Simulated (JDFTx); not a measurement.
## Energy of K along an even scaling of the cell

System: K (1 atom in the cell).
Method: Kohn-Sham DFT of a periodic cell, PBE, PseudoDojo-SR-PBE-0.5-standard, no spin polarisation (JDFTx 1.7.0 (patched build)).

The 7 runs differ only in the geometry, by an even scaling of the cell at fixed fractional positions. The structure derives from a Materials Project entry.

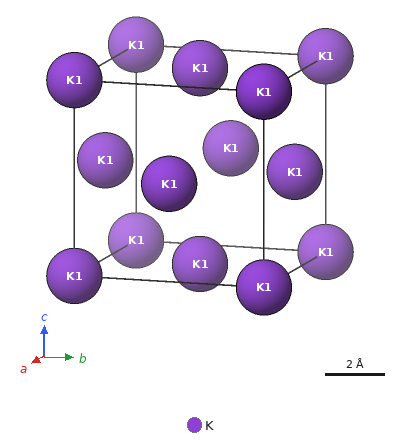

Figure 1. The structure of run 4 (spheres-only view of the cell 4 times as large as that of the calculation, set on its symmetry axes, seen slightly off an axis; atoms are numbered from 1 in the order of the input).

### Input of run 4
```
lattice \
    0.0000000000     6.4097106756     6.4097106756 \
    6.4097106756     0.0000000000     6.4097106756 \
    6.4097106756     6.4097106756     0.0000000000
coords-type Lattice
ion K      0.0000000000     0.0000000000     0.0000000000 1

ion-species pseudo/K.upf
elec-cutoff 37
elec-ex-corr gga-PBE
kpoint-folding 7 7 7
elec-smearing Fermi 0.0018374661
elec-n-bands 10
electronic-SCF nIterations 100 energyDiffThreshold 1e-09
electronic-minimize nIterations 30 energyDiffThreshold 1e-7
forces-output-coords Cartesian

dump-name run.$VAR
dump End Ecomponents EigStats BandEigs Kpoints Forces Stress
```

Command:
```bash
jdftx -c 1 -i K.in -o K.out
```

Lattice vectors (Å) and fractional positions of run 4:
```
   0.000000    3.391873    3.391873
   3.391873    0.000000    3.391873
   3.391873    3.391873    0.000000
K   0.000000  0.000000  0.000000
```

Run 3 differs from it as follows:
```diff
-    0.0000000000     6.4097106756     6.4097106756 \
-    6.4097106756     0.0000000000     6.4097106756 \
-    6.4097106756     6.4097106756     0.0000000000
+    0.0000000000     6.3666911870     6.3666911870 \
+    6.3666911870     0.0000000000     6.3666911870 \
+    6.3666911870     6.3666911870     0.0000000000
```

### Results, with one run withheld

```tsv
run	volume per atom (Å³)	free energy per atom, from the lowest run given (meV)	pressure (GPa)
1	73.363	0.00	0.01
2	74.924	0.24	−0.06
3	76.485	?	?
4	78.046	2.68	−0.19
5	79.607	4.78	−0.24
6	81.167	7.37	−0.29
7	82.728	10.42	−0.34
```

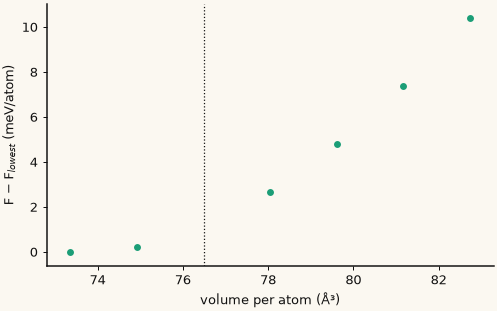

Figure 2. Free energy per atom of the runs given; the dotted line marks run 3.

What should run 3 give?

A cubic polynomial in V^(−2/3) (the Birch–Murnaghan form), fitted to the 6 runs given, misses them by at most 0.01 meV per atom. With x = V^(−2/3) − 0.05469 Å⁻², it reads F = 2.8532 − 2570.4 x + 5.7981e+05 x² − 1.281e+06 x³ (meV per atom). At run 3 it gives 1.15 meV per atom, and the run itself gives 1.15. The slope of the fit gives a pressure −dF/dV of −0.13 GPa there, and the run prints −0.13 GPa. The fit has its minimum at 73.632 Å³ per atom, where V d²F/dV² gives 3.58 GPa: the bulk modulus at this level, since symmetry fixes the shape and the positions.

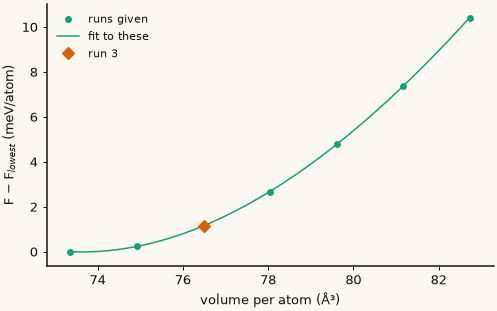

Figure 3. The fit and the withheld run.

### Some lines of the output (run 3)
```
[...]
unit cell volume = 516.145
     Etot =      -28.3951362486153620
        F =      -28.3952371221475524
	HOMO-LUMO gap: +0.011853
	Optical gap  : +0.046734 at state 3 ( [ +0.000000 +0.000000 +0.428571 ] spin 0 )
```

Notes on the run: WARNING: large normalization error in atomic orbital 2s (integral: 0.980832).

Cost: 7 timed runs behind this (PBE equation of state) took 47 to 55 s of wall time each (median 50 s), on one thread of Arm Neoverse V2. The hosts were shared with other jobs.
